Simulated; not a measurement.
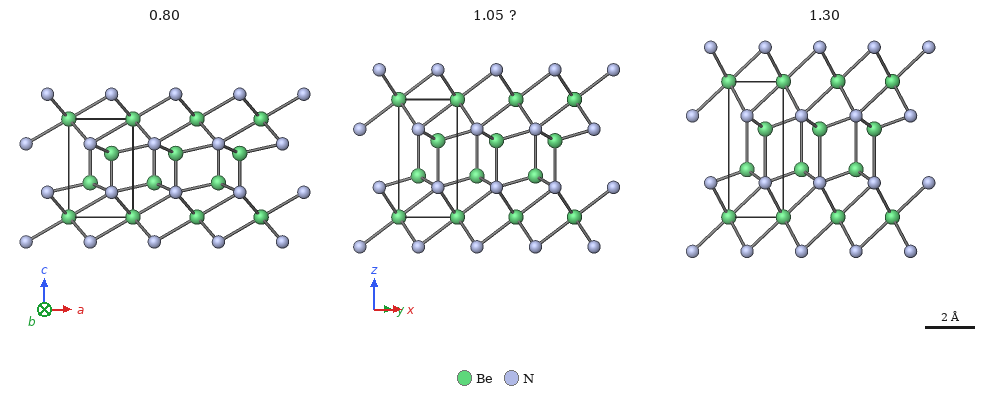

A scan of solid Be$_{3}$N$_{2}$ (P-3m1): the ratio of the cell's length along z to its lengths across, counted as 1 for the reference, is changed at fixed volume (a c/a path), with the atoms kept at their fractional coordinates. x, y and z are the Cartesian axes of the input. A ball-and-stick model of the cell of the calculation, repeated 3 × 2 × 1 with one cell outlined, seen along the b axis.

Theory: DFT PBE+D3(BJ), scalar-relativistic, plane waves, PAW. (plane-wave cutoff 420 eV; k-point mesh 12 × 12 × 6; occupations gaussian; smearing width 0.05 eV; no spin polarisation). Energies (free energies at the smearing named) are counted from the cell as listed in its source, which wasn't relaxed.

| axial ratio over its reference value | ΔE (meV/atom) |
| --- | --- |
| 0.80 | 257 |
| 0.85 | 138 |
| 0.92 | 37 |
| 0.96 | 9 |
| 1.00 | 0 |
| 1.05 | ? |
| 1.10 | 51 |
| 1.20 | 192 |
| 1.30 | 406 |

Q: Fill in the missing row.

A: A straight line between the two neighbours gives 26 meV/atom. A cubic through the four nearest rows (0.96, 1.00, 1.10, 1.20) gives, with Lagrange weights, (−0.2790)(9) + (0.8437)(0) + (0.4821)(51) + (−0.0469)(192) = 13 meV/atom. The calculation gives 13 meV/atom, so the cubic is right to the digits shown and the straight line 13 meV/atom too high, as the curve bends upwards here.

The whole profile:

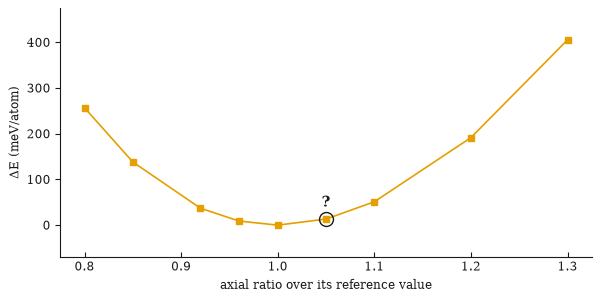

Time and hardware: 9 of the runs behind this (PBE+D3(BJ) single point; inputs of 5 atoms) needed 1.6 to 2.6 s of wall time each (median 1.9 s), on one thread (processor not recorded). Launch command: `dft run input.yaml --threads 1 --pin off --max-ram 1228MiB --backend cpu --events-out ev --progress --plain --runs-dir out`. The program was a development build.
